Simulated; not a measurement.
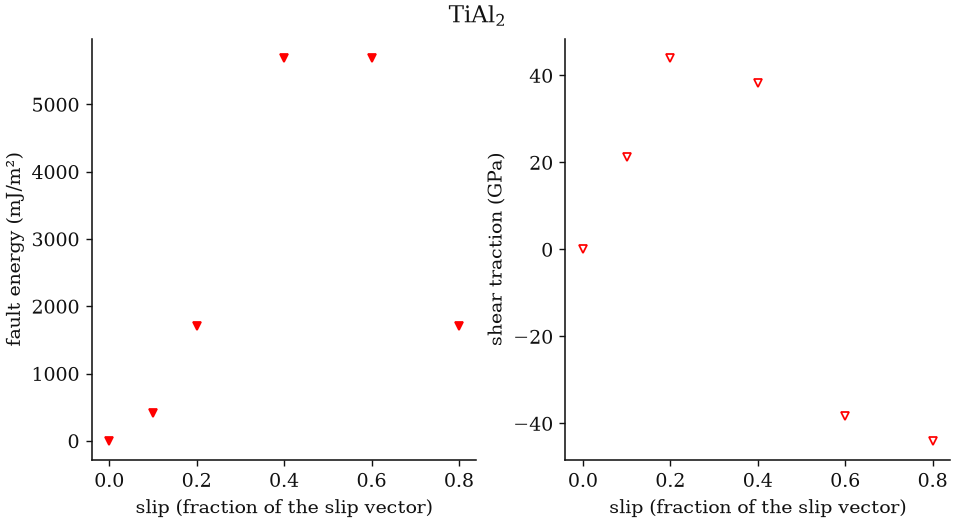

The plot gives the computed fault energy and shear traction against slip for TiAl₂, space group Cmmm (No. 65).

Structure:
```xyz
12
Lattice="-3.9007 0.0000 0.0000 0.0000 0.0000 -3.9724 0.0000 -12.0526 0.0000" Properties=species:S:1:pos:R:3 pbc="T T T"
Ti    0.0000   -6.9678    0.0000
Ti   -1.9503   -0.9415    0.0000
Ti    0.0000   -3.2021    0.0000
Ti   -1.9503   -9.2284    0.0000
Al   -3.9007  -11.1112    0.0000
Al   -1.9503   -5.0850    0.0000
Al    0.0000   -9.0273   -1.9862
Al   -1.9503   -3.0010   -1.9862
Al    0.0000   -1.1426   -1.9862
Al   -1.9503   -7.1689   -1.9862
Al    0.0000   -5.0850   -1.9862
Al   -1.9503  -11.1112   -1.9862
```

Method: rigid slide of a crystal across a plane by tilting cell vector c, one fault a cell, unrelaxed, by plane-wave density functional theory with PAW datasets, free energies less that of the undisturbed cell; scalar-relativistic. Level: PBEsol, no spin polarisation.

wave cutoff 420 eV; k mesh 12×12×4; occupations Gaussian; smearing width 0.15 eV; k shift (0, 0, 0) (mesh steps); start relaxed; height of the cut 0 (fraction of cell vector c); slip vector (0, 1) (multiples of cell vectors a and b).

The points at slip 0.6 and 0.8 follow from computed ones by symmetry.

Q: How high is the barrier to slip, and is there a metastable fault?

A: The highest fault energy among the points, a lower bound to the barrier to rigid slip along this vector, is 5690 mJ/m² at slip 0.4; no local minimum, hence no metastable fault, shows among the points.

Q: How does the shear traction vary with slip?

A: It goes from 0.00 GPa at slip 0.0 to −44.00 GPa at 0.8, not monotonically, with a high of 44.00 GPa at 0.2.

Keep in mind: atoms far too close at some points of the scan.

Cost: 4 of the runs behind this (PBEsol single point; inputs of 12 atoms) needed 44 to 71 s of wall time each, on 2 threads of Arm Neoverse V2. Launch command: `dft run input.yaml --threads 2 --pin off --max-ram 5120MiB --backend cpu --events-out ev --progress --plain --runs-dir out`. The hosts were shared with other jobs. The program was a development build.
